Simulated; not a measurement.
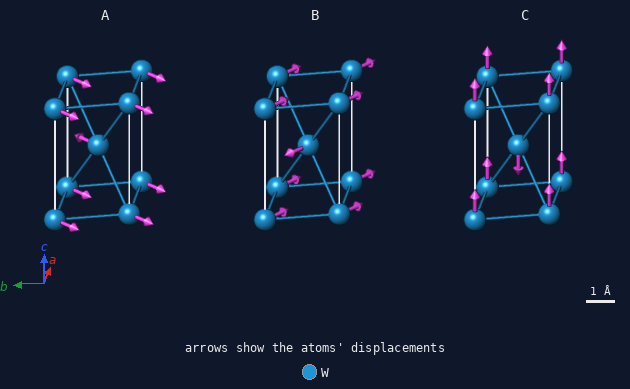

Three modes of a crystal of W at the zone centre of a doubled cell, in no order. Displacements are drawn as pink arrows; their common scale and sign are arbitrary. Style: ball-and-stick. Shown: the cell of the calculation, from a free direction.

The calculation used DFT PBE, scalar-relativistic, plane waves, PAW. (plane-wave cutoff 420 eV; k-point mesh 22 × 22 × 14; occupations gaussian; smearing width 0.15 eV; no spin polarisation)

Q: Order them from the lowest to the highest frequency (imaginary ones first).

A: A (125 cm⁻¹), B (146 cm⁻¹), C (216 cm⁻¹). A, non-degenerate: All motion is along [1 1 0] of the drawn cell; atoms of one kind move against one another, with no net shift of their sublattice. B, non-degenerate: All motion is along [1 −1 0] of the drawn cell; atoms of one kind move against one another, with no net shift of their sublattice. C, non-degenerate: All motion is along c of the drawn cell; atoms of one kind move against one another, with no net shift of their sublattice. The crystal is metallic in this run.

The PBE phonon run behind this took 55 s of wall time on 2 threads of AMD EPYC 7R43 (Zen 3), with a peak memory of 1.5 GiB. Launch command: `dft run input.yaml --threads 2 --pin off --max-ram 5120MiB --backend cpu --events-out ev --progress --plain --runs-dir out`. The host was shared, so the time is rough. The program was a development build.
